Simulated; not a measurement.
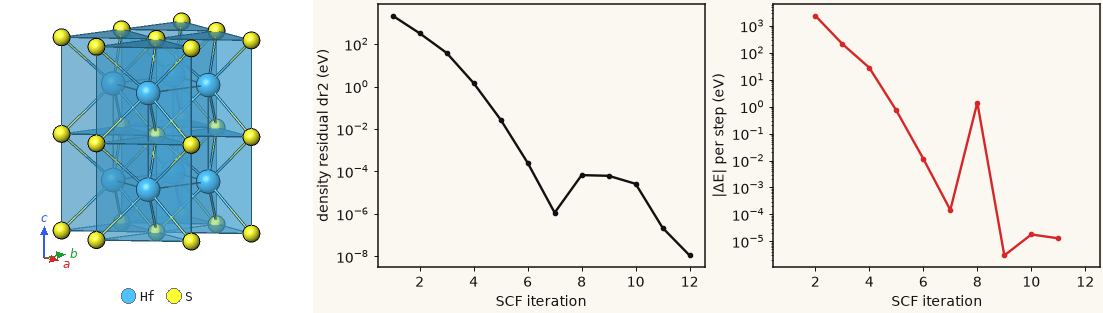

Beside the plot: the structure in its conventional cell.

The plot shows the SCF iterations of a calculation: density residual dr2, step-to-step change of the Harris–Foulkes energy. Energy differences below 3 × 10⁻⁶ eV aren't drawn. The starting density is a sum of atomic densities corrected by a trained network.

HfS (2 atoms in the cell), run with an electronic-structure code.

```
crystal:
  lattice:
    - [3.4361954345, 0.0, 0.0]
    - [-1.7180977172, 2.9758325387, 0.0]
    - [0.0, 0.0, 3.4772732881]
  atoms:
    - { symbol: Hf, position: [0.0, 0.0, 0.0] }
    - { symbol: S, position: [0.6666666667, 0.3333333333, 0.5] }
basis:
  ecutwfc: "50 eV"
kpoints:
  mp_grid: { grid: [12, 12, 12] }
hamiltonian:
  xc: pbe
scf:
  occupations: { method: gaussian, width: 0.1 }
  max_iter: 50
output:
  forces: true
  eigenvalues: true
  stress: true
```

Run as:
```bash
dft run input.yaml --threads 1 --pin off --max-ram 2560MiB --backend cpu --events-out ev --progress --plain --runs-dir out
```

Was self-consistency reached?

Answer. The run converged; it took 12 iterations. The residual comes down, with one marked jump up, by a factor of about 60, at step 8. From the first spectrum the program read the system as a metal and chose the LDOS preconditioner.

Read the residual at the first and at the last step drawn.

Answer. It starts near 2 × 10³ and ends near 10⁻⁸ eV.

Is anything amiss with this input?

Answer. The input holds a fault (a cutoff far too low). The SCF closed all the same, which doesn't make the results meaningful for the real system.

Cost: the run behind this (2 atoms in its input) needed 2.3 s on one thread of Intel Xeon at 2.7 GHz, with a peak memory of 0.29 GiB. The host was shared with other jobs. The program was a development build.
